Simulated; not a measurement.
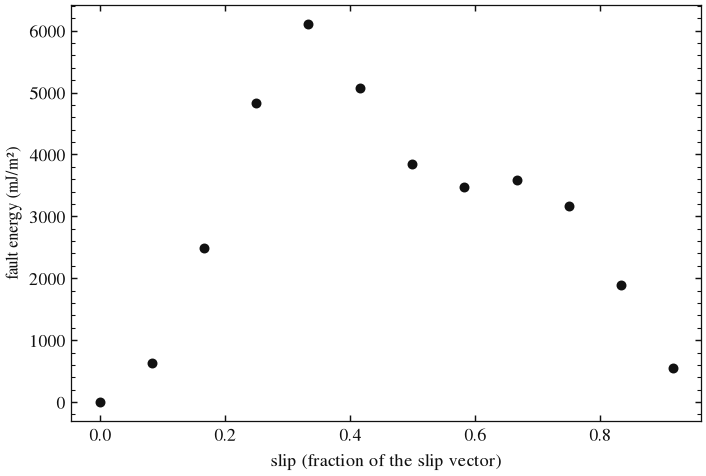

The figure shows the fault energy against slip for SiC, space group F-43m (No. 216).

Structure:
```xyz
12
Lattice="2.1740 -2.1740 0.0000 2.1740 0.0000 -2.1740 8.6960 8.6960 8.6960" Properties=species:S:1:pos:R:3 pbc="T T T"
Si    3.4419   -0.9061   -0.9061
Si    7.7899    7.7899    7.7899
Si    3.4419    1.2679    1.2679
Si    7.7899    3.4419    3.4419
Si    3.4419    3.4419    3.4419
Si    7.7899    5.6159    5.6159
C     6.7029    2.3549    2.3549
C     6.7029    0.1809    0.1809
C     6.7029    4.5289    4.5289
C    11.0509    6.7029    6.7029
C     6.7029    6.7029    6.7029
C     2.3549    0.1809    0.1809
```

How it was computed, with an electronic-structure code: rigid slide of a crystal across a plane by tilting cell vector c, one fault a cell, unrelaxed, by plane-wave density functional theory with PAW datasets, free energies less that of the undisturbed cell; scalar-relativistic. Level: PBE, no spin polarisation.

wave cutoff 420 eV; k mesh 10×10×2; occupations Gaussian; smearing width 0.05 eV; k shift (0, 0, 0) (mesh steps); start as given; height of the cut 0 (fraction of cell vector c); slip vector (1, 1) (multiples of cell vectors a and b).

How high is the barrier to slip, and is there a metastable fault?

Answer. The highest fault energy among the points, a lower bound to the barrier to rigid slip along this vector, is 6110 mJ/m² at slip 0.333; a local minimum of 3470 mJ/m² at slip 0.583 lies on this line, which needn't make it a metastable fault.

What does the calculation give for the spacing at cut?

Answer. 1.88 Å.

Note: reference crystal is not relaxed.

The computed values:

```json
{"slip (fraction of the slip vector)": "0.0000", "fault energy (mJ/m²)": "0.0"}
{"slip (fraction of the slip vector)": "0.0833", "fault energy (mJ/m²)": "632.2"}
{"slip (fraction of the slip vector)": "0.1667", "fault energy (mJ/m²)": "2488.8"}
{"slip (fraction of the slip vector)": "0.2500", "fault energy (mJ/m²)": "4828.0"}
{"slip (fraction of the slip vector)": "0.3333", "fault energy (mJ/m²)": "6109.5"}
{"slip (fraction of the slip vector)": "0.4167", "fault energy (mJ/m²)": "5073.0"}
{"slip (fraction of the slip vector)": "0.5000", "fault energy (mJ/m²)": "3839.6"}
{"slip (fraction of the slip vector)": "0.5833", "fault energy (mJ/m²)": "3471.4"}
{"slip (fraction of the slip vector)": "0.6667", "fault energy (mJ/m²)": "3586.4"}
{"slip (fraction of the slip vector)": "0.7500", "fault energy (mJ/m²)": "3173.2"}
{"slip (fraction of the slip vector)": "0.8333", "fault energy (mJ/m²)": "1883.9"}
{"slip (fraction of the slip vector)": "0.9167", "fault energy (mJ/m²)": "541.7"}
```

Run times: 12 of the runs behind this (PBE single point; inputs of 12 atoms) took 6.2 to 14 s of wall time each (median 11 s), on 2 threads of Arm Neoverse V2. Launch command: `dft run input.yaml --threads 2 --pin off --max-ram 5120MiB --backend cpu --events-out ev --progress --plain --runs-dir out`. The hosts were shared, and the program was a development build.
